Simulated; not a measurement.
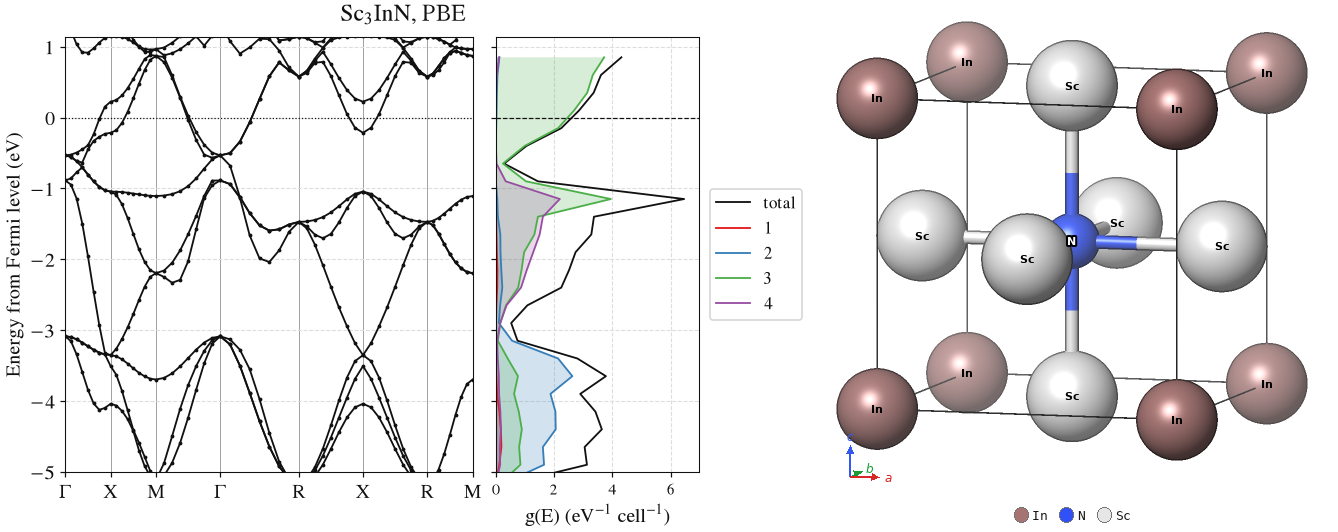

Band structure and density of states, beside the structure. Energies are counted from the Fermi level. The path runs straight from each named point to the next. The partial curves are projected on Löwdin-orthogonalised atomic shells.

Structure: Sc$_{3}$InN, space group Pm-3m (No. 221), 5 atoms in the cell, a database entry, rescaled.

Method: DFT with PBE, PAW plane waves, no spin polarisation, 8×8×8 k mesh, 420 eV cutoff.

Assign each number in the legend. The candidates: In 5p, In 5s, N 2p, Sc 3d.

Answer. 1 is In 5s; 2 is N 2p; 3 is Sc 3d; 4 is In 5p.

Does this material conduct, going by its bands?

Answer. A metal: 2 bands cross the Fermi level along this path.

The electron count is odd and the run has no spin polarisation, so a magnetic state may lie lower.

Timing: the run behind this (5 atoms in its input) needed 75 s of wall time on one thread (processor not recorded). The program was a development build.
